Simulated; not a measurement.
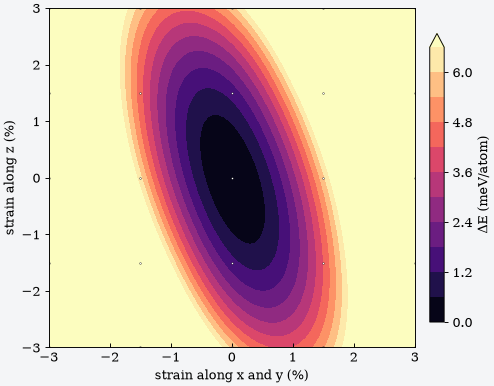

SnO (P4/nmm, No. 129; 4 atoms in the cell). The cell is strained homogeneously, by one strain along x and y and another along z, with fractional coordinates fixed (x along [1 0 0], z along [0 0 1] of the conventional cell). The first coordinate is: strain along x and y; the second: strain along z. Grid: 5 × 5 points. Points are written as (first, second). Energies: meV/atom, counted from the lowest grid point. These are results of an electronic-structure code, DFT PBEsol, scalar-relativistic, plane waves, PAW, not measurements. Settings: cutoff 420 eV, k-mesh 12×12×10 in the order of the run's cell vectors, gaussian smearing 0.15 eV, no spin polarisation.

Drawn: filled contours, dots at the grid points, one colour for all values above the top of the scale. Between grid points the surface is interpolated.

### Estimate the clamped-ion elastic constants that this map fixes.

With the cell volume of 68.8 Å³, the curvatures of the interpolated surface at its minimum give C₁₁ + C₂₂ + 2C₁₂ ≈ 490 GPa, C₃₃ ≈ 117 GPa and C₁₃ + C₂₃ ≈ 129 GPa (clamped ions, Cartesian axes of the cell). A stretch of 1 % along z with free sides (kept equal in x and y) would change the in-plane lengths by about −0.26 %.
